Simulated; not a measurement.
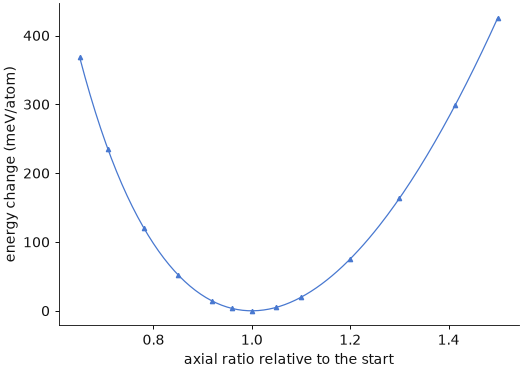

Plotted: energy change against relative axial ratio.

Calculation: deformation of a crystal at fixed volume, lengths along the axis scaled against those across it, fractional coordinates fixed, by plane-wave density functional theory with PAW datasets, free energies less that of the undisturbed cell, pressure positive in compression; scalar-relativistic. Level: PBEsol, no spin polarisation.

> For which of these solids was it computed?
A. Ca₂AsI, R-3m (No. 166), 31.1 Å³/atom, path axial
B. Li₂S, Fm-3m (No. 225), 15.5 Å³/atom, path tetragonal
C. LiCl, Fm-3m (No. 225), 16.9 Å³/atom, path trigonal

B, Li₂S: energy change from 0 meV/atom to 426 meV/atom. The others give: Ca₂AsI, energy change from 0.00 meV/atom to 84.20 meV/atom; LiCl, energy change from 0 meV/atom to 1286 meV/atom.

For Ca₂AsI, limits of the calculation: odd k mesh can miss points on the zone edge; reference crystal is not relaxed; shape and atomic fractions are frozen while scaling, which makes layered, chain and framework solids too stiff.

For Li₂S, limits of the calculation: reference crystal is not relaxed.

For LiCl, limits of the calculation: gap closes along the scan on a mesh chosen for the insulator; reference crystal is not relaxed.

Time and hardware: 29 of the runs behind this (PBEsol single point; inputs of 2 to 4 atoms) took 0.48 to 11 s of wall time each (median 0.89 s), on one thread (processor not recorded). Launch command of the longest: `dft run input.yaml --threads 1 --pin off --max-ram 1228MiB --backend cpu --events-out ev --progress --plain --runs-dir out`. The program was a development build.
